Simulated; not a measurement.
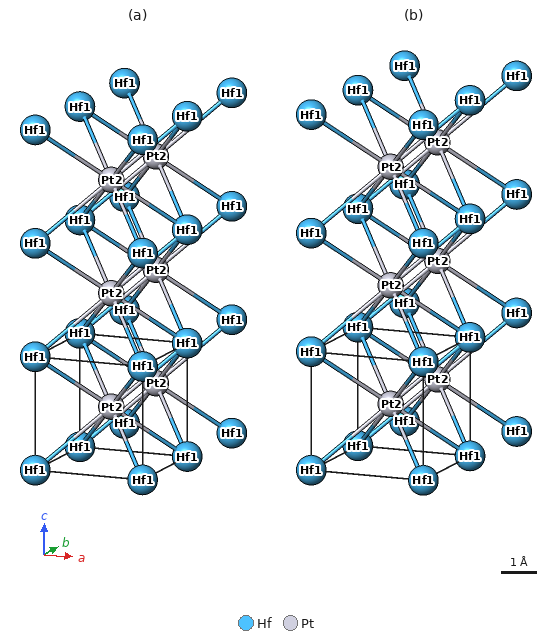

Left: crystalline HfPt (set up in Pm-3m). Right: the same structure after one change, at the same scale. A ball-and-stick model of the cell of the calculation, repeated 1 × 2 × 3 with one cell outlined, seen slightly off an axis.

Computed with DFT PBE, scalar-relativistic, plane waves, PAW. Set-up: plane-wave cutoff 420 eV; k-point mesh 12 × 12 × 12; occupations gaussian; smearing width 0.1 eV; no spin polarisation.

Q: What distinguishes the right structure from the left one?

A: Equal strain along all axes, +4.5 %, is applied. Symmetry leaves the atoms no freedom, so this is a single point.

Q: How do the computed properties respond?

A: Energy change: +161 meV per atom. The pressure goes from 0.0 to −17.5 GPa. All forces vanish by symmetry. Both are metals. Among the bonded contacts that change: Hf–Pt 2.888 → 3.018 Å. The space group stays Pm-3m (No. 221).

Time and hardware: of two of the runs behind this (PBE single point; inputs of 2 atoms), the shorter took 5.6 s of wall time and the longer 5.8 s, on one thread (processor not recorded). The program was a development build.
